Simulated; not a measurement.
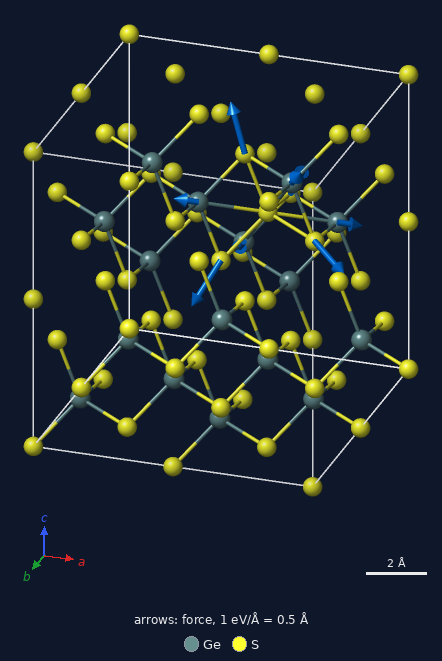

Starting geometry of a defect cell of composition Ge16S33 with the computed forces as blue arrows. A ball-and-stick model of the cell of the calculation (origin shifted), seen from a free direction.

Case: S interstitial, charge +0, atoms relaxed at the host's cell.

Method: DFT PBE+D3(BJ), scalar-relativistic, plane waves, PAW. (plane-wave cutoff 420 eV; k-point mesh 2 × 2 × 2; occupations gaussian; smearing width 0.01 eV; mesh shifted by (0.5, 0.5, 0.5); no spin polarisation; atoms relaxed in a fixed cell; force threshold 0.025 eV/Å; at most 45 steps)

**What follows when this structure is relaxed?**

It isn't relaxed: the largest force vector, on S atoms, is 3.68 eV/Å. The final displacements follow the starting forces only in part (cosine between the two patterns 0.74). The largest moves, 0.52 Å, are those of S atoms. Largest moves by element: S 0.52 Å, Ge 0.01 Å. The lattice vectors keep their values. Near-neighbour distances that change, for instance: S–S 2.251 → 2.744 Å, Ge–S 2.251 → 2.415 Å, Ge–S 2.251 → 2.259 Å. Bond angles that change, for instance: S–Ge–S 113.6° → 136.9°, S–Ge–S 56.8° → 68.4°, Ge–S–Ge 101.5° → 92.3°. The energy falls by 3.524 eV per cell of the calculation in 5 accepted moves (6 points after the start). Largest force component: 3 eV/Å at the start, 0.0072 eV/Å at the end. The line search rejected the trial step at point 5 of the run, counted from 0.

The PBE+D3(BJ) relaxation behind this (49 atoms in its input) took 54 s (wall time) on 4 threads (processor not recorded). Command: `dft run input.yaml --threads 4 --pin off --max-ram 6144MiB --backend cpu --events-out ev --progress --plain --runs-dir out`. The program was a development build.
